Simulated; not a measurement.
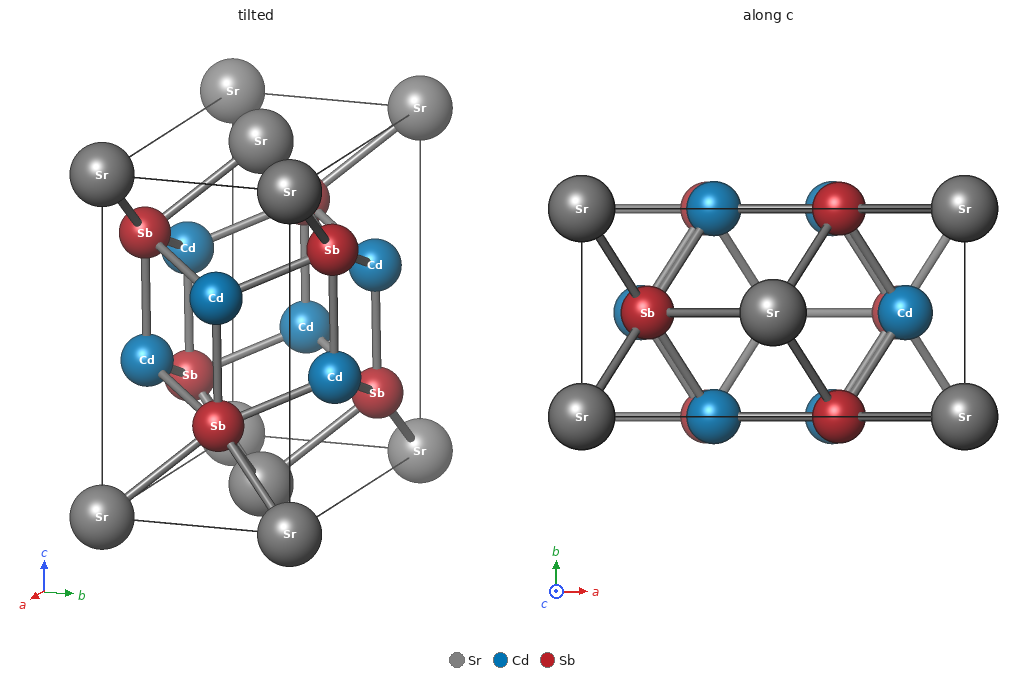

This ball-and-stick model is shown slightly off an axis and along the c axis. Atoms at the boundary of the conventional unit cell (the box) are drawn once for each face, edge or corner they touch.

SrCd2Sb2, space group C2/m (No. 12), a = 8.230 Å, b = 4.471 Å, c = 7.876 Å, α = 90.00°, β = 90.00°, γ = 90.00°. The model was built from a structure as deposited in the Crystallography Open Database. The cell was then strained or its atoms displaced on purpose. It went into a calculation with the program.

This one geometry was computed with an electronic-structure code (DFT, plane waves, PAW) at three levels of theory: HSE06, r2SCAN and PBE. It was relaxed with r2SCAN and then strained.

Q: How does the band gap change with the level of theory?

A: PBE: a gap of 0.08 eV, indirect; r2SCAN: a gap of 0.41 eV, indirect; HSE06: a gap of 0.62 eV, indirect.

Q: Collect the results in a table.

A:
| level | cutoff (eV) | k-mesh of the run's cell | gap (eV) | pressure (GPa) |
| --- | --- | --- | --- | --- |
| HSE06 | 420 | 6×6×2 | 0.62 | 3.1 |
| r2SCAN | 500 | 6×6×4 | 0.41 | 3.1 |
| PBE | 420 | 6×6×4 | 0.08 | 3.9 |

Gaps are taken on the k-mesh or band path of each run.

Wall times with 5 atoms in the input: PBE single point, 7 s; r2SCAN single point, 12 s; HSE06 single point, 3 min. They ran on 4 threads of Arm Neoverse V1. Launch command: `dft run input.yaml --threads 4 --pin off --max-ram 4608MiB --backend cpu --events-out ev --progress --plain --runs-dir out`. This isn't a like-for-like benchmark. The hosts were shared, and the program was a development build.
